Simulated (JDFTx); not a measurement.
# Run report: Pt, single-point calculation at one volume of an equation of state

- system: Pt (Im-3m, 1 atom in the cell)
- method: Kohn-Sham DFT of a periodic cell, PBE, PseudoDojo-SR-PBE-0.5-standard, no spin polarisation (JDFTx 1.7.0 (patched build))

The structure derives from a Materials Project entry. It belongs to a series of runs on one base structure; here: volume scaled by 0.96.

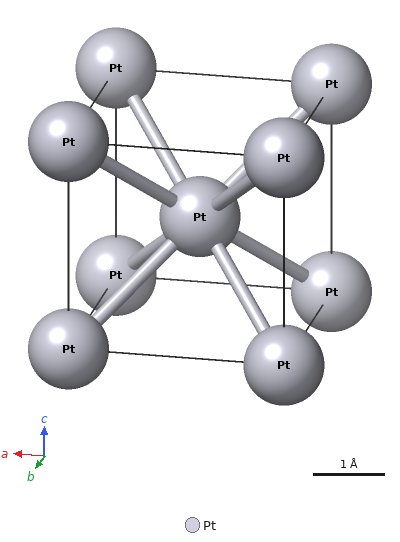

The input geometry (ball-and-stick view of the cell 2 times as large as that of the calculation, set on its symmetry axes, seen at an oblique angle). Near neighbours in the crystal (not all of them lie inside the picture): Pt has 8 Pt at 2.71 Å.

## Key numbers

| quantity | value |
| --- | --- |
| outcome | converged |
| space group (tolerance 0.01 Å) | Im-3m (229) |
| electrons treated | 18 |
| free energy | −3297.1549 eV |
| Fermi energy | 22.905 eV |
| gap on the k-point mesh | none (metallic) |
| pressure | 8.75 GPa |
| largest force (length of the vector) | under 0.001 eV/Å |
| hardware | 1 thread of Arm Neoverse V1, 24 GiB of memory available, shared host |
| wall time | 36 s |
| peak memory | 0.11 GiB |

## Notes

Spin–orbit coupling is left out, which matters for Pt. The cell is under a pressure of 8.7 GPa at this level, so it is not at its equilibrium volume.

## Input
```
lattice \
   -2.9532809894     2.9532809894     2.9532809894 \
    2.9532809894    -2.9532809894     2.9532809894 \
    2.9532809894     2.9532809894    -2.9532809894
coords-type Lattice
ion Pt     0.0000000000     0.0000000000     0.0000000000 1

ion-species pseudo/Pt.upf
elec-cutoff 42
elec-ex-corr gga-PBE
kpoint-folding 12 12 12
elec-smearing Fermi 0.0018374661
elec-n-bands 15
electronic-SCF nIterations 100 energyDiffThreshold 1e-09
electronic-minimize nIterations 30 energyDiffThreshold 1e-7
forces-output-coords Cartesian

dump-name run.$VAR
dump End Ecomponents EigStats BandEigs Kpoints Forces Stress
```

Launch command:
```bash
jdftx -c 1 -i Pt.in -o Pt.out
```

## Log
```
*************** JDFTx 1.7.0 (patched build) ***************

Input parsed successfully to the following command list (including defaults):
[... the input with its defaults ...]

---------- Setting up symmetries ----------

Found 48 point-group symmetries of the bravais lattice
Found 48 space-group symmetries with basis
Applied RMS atom displacement 0 bohrs to make symmetries exact.

---------- Initializing the Grid ----------
R =
[     -2.95328      2.95328      2.95328  ]
[      2.95328     -2.95328      2.95328  ]
[      2.95328      2.95328     -2.95328  ]
unit cell volume = 103.033
G =
[ -4.67754e-17    1.06376    1.06376  ]
[    1.06376 -4.67754e-17    1.06376  ]
[    1.06376    1.06376 -4.67754e-17  ]
Minimum fftbox size, Smin = [  32  32  32  ]
Chosen fftbox size, S = [  32  32  32  ]

---------- Exchange Correlation functional ----------
Initalized PBE GGA exchange.
Initalized PBE GGA correlation.

---------- Setting up pseudopotentials ----------
Width of ionic core gaussian charges (only for fluid interactions / plotting) set to 0

Reading pseudopotential file 'pseudo/Pt.upf':
  'Pt' pseudopotential, 'PBE' functional
  Generated using ONCVPSP code by D. R. Hamann
  18 valence electrons, 4 orbitals, 8 projectors, 1001 radial grid points, with lMax = 3
    5S    l: 0   occupation:  2.0   eigenvalue: -3.741794
    5P    l: 1   occupation:  6.0   eigenvalue: -2.058655
    5D    l: 2   occupation:  9.0   eigenvalue: -0.225689
    6S    l: 0   occupation:  1.0   eigenvalue: -0.207978
  Core radius for overlap checks: 1.88 bohrs.

Initialized 1 species with 1 total atoms.

Folded 1 k-points by 12x12x12 to 1728 k-points.

---------- Setting up k-points, bands, fillings ----------
Reduced to 72 k-points under symmetry.
Computing the number of bands and number of electrons
Calculating initial fillings.
nElectrons:  18.000000   nBands: 15   nStates: 72

----- Setting up reduced wavefunction bases (one per k-point) -----
average nbasis = 1339.180 , ideal nbasis = 1339.499

---------- Setting up ewald sum ----------
Optimum gaussian width for ewald sums = 1.843965 bohr.
Real space sum over 2197 unit cells with max indices [  6  6  6  ]
Reciprocal space sum over 2197 terms with max indices [  6  6  6  ]

---------- Allocating electronic variables ----------
Initializing wave functions:  linear combination of atomic orbitals
Note: number of bands (15) exceeds available atomic orbitals (10)
Pt pseudo-atom occupations:   s ( 2 0 )  p ( 6 )  d ( 10 )
	FillingsUpdate:  mu: +0.760098809  nElectrons: 18.000000
LCAOMinimize: Iter:   0  F: -121.0707356395976859  |grad|_K:  4.220e-03  alpha:  1.000e+00
	FillingsUpdate:  mu: +0.842788124  nElectrons: 18.000000
LCAOMinimize: Iter:   1  F: -121.1525670201680640  |grad|_K:  3.725e-05  alpha:  5.420e-01  linmin: -1.503e-01  cgtest:  6.943e-01
LCAOMinimize: Encountered beta<0, resetting CG.
	FillingsUpdate:  mu: +0.843463905  nElectrons: 18.000000
LCAOMinimize: Iter:   2  F: -121.1525747753135676  |grad|_K:  1.062e-05  alpha:  6.896e-01  linmin: -1.126e-03  cgtest:  4.862e-03
	FillingsUpdate:  mu: +0.843321779  nElectrons: 18.000000
LCAOMinimize: Iter:   3  F: -121.1525754809819375  |grad|_K:  2.258e-07  alpha:  7.716e-01  linmin:  5.302e-03  cgtest: -1.070e-01
	FillingsUpdate:  mu: +0.843323337  nElectrons: 18.000000
LCAOMinimize: Iter:   4  F: -121.1525754813720965  |grad|_K:  3.395e-08  alpha:  9.461e-01  linmin:  3.364e-03  cgtest: -4.797e-03
LCAOMinimize: Converged (|Delta F|<1.000000e-06 for 2 iters).

-------- Electronic minimization -----------
Will mix electronic density at each iteration.
	FillingsUpdate:  mu: +0.843323337  nElectrons: 18.000000
	FillingsUpdate:  mu: +0.840334023  nElectrons: 18.000000
SCF: Cycle:  0   F: -121.168051788387956   dF: -1.548e-02   |Residual|: 1.798e-02   |deigs|: 1.036e+00
	FillingsUpdate:  mu: +0.841782734  nElectrons: 18.000000
SCF: Cycle:  1   F: -121.168201509055052   dF: -1.497e-04   |Residual|: 8.629e-03   |deigs|: 8.544e-03
	FillingsUpdate:  mu: +0.841993950  nElectrons: 18.000000
SCF: Cycle:  2   F: -121.168207513774291   dF: -6.005e-06   |Residual|: 1.976e-03   |deigs|: 1.132e-03
	FillingsUpdate:  mu: +0.841663091  nElectrons: 18.000000
SCF: Cycle:  3   F: -121.168208835003924   dF: -1.321e-06   |Residual|: 4.604e-04   |deigs|: 5.906e-04
	FillingsUpdate:  mu: +0.841773796  nElectrons: 18.000000
SCF: Cycle:  4   F: -121.168208945450573   dF: -1.104e-07   |Residual|: 2.847e-04   |deigs|: 3.735e-04
	FillingsUpdate:  mu: +0.841731205  nElectrons: 18.000000
SCF: Cycle:  5   F: -121.168209019268389   dF: -7.382e-08   |Residual|: 4.347e-05   |deigs|: 4.568e-04
	FillingsUpdate:  mu: +0.841727453  nElectrons: 18.000000
SCF: Cycle:  6   F: -121.168209026020619   dF: -6.752e-09   |Residual|: 1.179e-05   |deigs|: 2.317e-04
	FillingsUpdate:  mu: +0.841728345  nElectrons: 18.000000
SCF: Cycle:  7   F: -121.168209027640728   dF: -1.620e-09   |Residual|: 1.557e-05   |deigs|: 1.554e-04
	FillingsUpdate:  mu: +0.841727171  nElectrons: 18.000000
SCF: Cycle:  8   F: -121.168209028387395   dF: -7.467e-10   |Residual|: 6.883e-06   |deigs|: 1.125e-03
	FillingsUpdate:  mu: +0.841727075  nElectrons: 18.000000
SCF: Cycle:  9   F: -121.168209028494672   dF: -1.073e-10   |Residual|: 5.326e-06   |deigs|: 2.786e-04
SCF: Converged (|Delta E|<1.000000e-09 for 2 iters).

Setting wave functions to eigenvectors of Hamiltonian

# Stress tensor in Cartesian coordinates [Eh/a0^3]:
[  -0.00029726            0            0  ]
[            0  -0.00029726            0  ]
[            0            0  -0.00029726  ]

# Ionic positions in lattice coordinates:
ion Pt   0.000000000000000   0.000000000000000   0.000000000000000 1

# Forces in Cartesian coordinates:
force Pt  -0.000000000000000   0.000000000000000  -0.000000000000000 1

# Energy components:
   Eewald =      -99.8137022749360767
       EH =       19.2445463845256626
     Eloc =      -71.5671241039457584
      Enl =        7.9911631952743427
      Exc =      -23.7904693901611388
 Exc_core =        9.4207024027305852
       KE =       37.3468834732342927
-------------------------------------
     Etot =     -121.1680003132780996
       TS =        0.0002087152165793
-------------------------------------
        F =     -121.1682090284946725

IonicMinimize: Iter:   0  F: -121.168209028494672  |grad|_K:  0.000e+00
IonicMinimize: Converged (|grad|_K<1.000000e-04).

#--- Lowdin population analysis ---
# oxidation-state Pt +0.135

Dumping 'run.eigStats' ...
	eMin: -2.768784 at state 0 ( [ +0.000000 +0.000000 +0.000000 ] spin 0 )
	HOMO: +0.839959 at state 70 ( [ +0.416667 +0.500000 +0.500000 ] spin 0 )
	mu  : +0.841727
	LUMO: +0.843395 at state 56 ( [ +0.166667 -0.416667 -0.416667 ] spin 0 )
	eMax: +1.908241 at state 57 ( [ +0.250000 +0.250000 +0.250000 ] spin 0 )
	HOMO-LUMO gap: +0.003436
	Optical gap  : +0.005880 at state 70 ( [ +0.416667 +0.500000 +0.500000 ] spin 0 )
Done!
```
